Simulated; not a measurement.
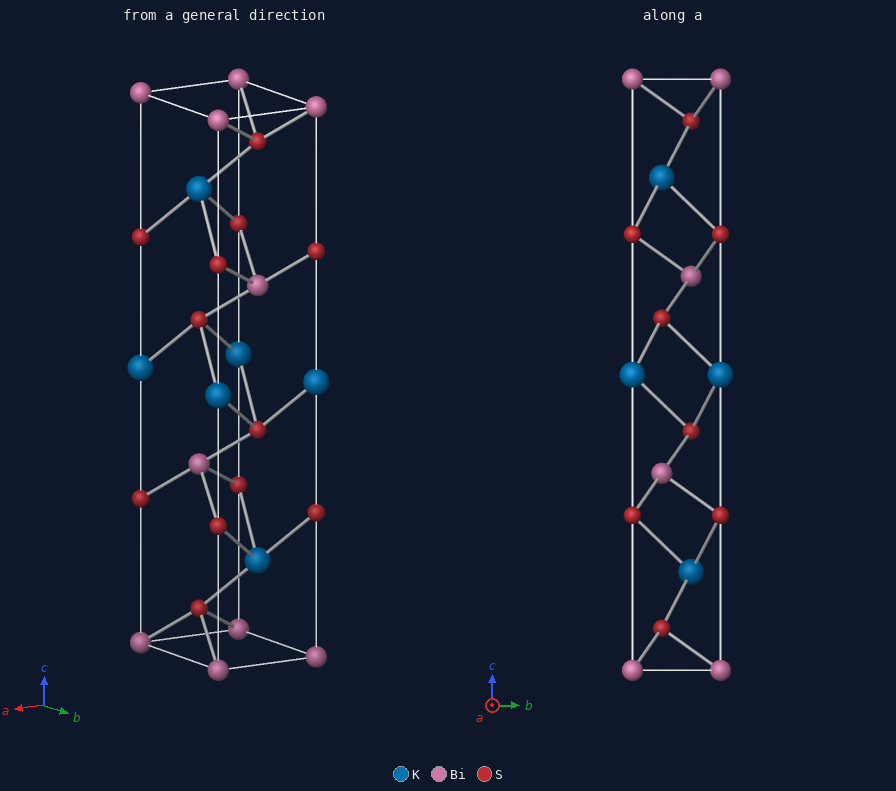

Ball-and-stick drawing of the structure, looking from a general direction and along the a axis. The frame is the conventional unit cell; atoms at its boundary are shown with their periodic copies.

Bonds shown: Bi–S up to 3.29 Å, K–S up to 3.84 Å (cut-off distances).

Q: Count the atoms and give the formula.

A: KBiS₂. The cell holds 3 K, 3 Bi, 6 S, counting shared atoms by their share.

Q: Which Bravais lattice does it have?

A: Rhombohedral (trigonal R) lattice; the crystal system is trigonal.

Q: What is the Hermann-Mauguin symbol of the space group?

A: R-3m (No. 166), with K on 3b, Bi on 3a and S on 6c.

Q: Which prototype does it follow?

A: Α-NaFeO₂ type.

Q: What do the bonds build: molecules, chains, layers or a framework?

A: With all bonds counted the structure is a three-dimensional framework. Leaving out the bonds to K, what remains is BiS2 layers parallel to (001).

Origin of the cell: a measured structure from the Crystallography Open Database. The cell was then strained or its atoms displaced on purpose. It was run through an electronic-structure code as a DFT input.

At this level of theory the cell isn't at rest (compressed, at 14 GPa and force components up to 1.1 eV/Å), so its distances can differ from those at equilibrium, the more so the softer the solid.

Timing: the PBE single point behind this (4 atoms in its input) took 4.1 s of wall time on one thread (processor not recorded). Launch command: `dft run input.yaml --threads 1 --pin off --max-ram 1228MiB --backend cpu --events-out ev --progress --plain --runs-dir out`. The program was a development build.
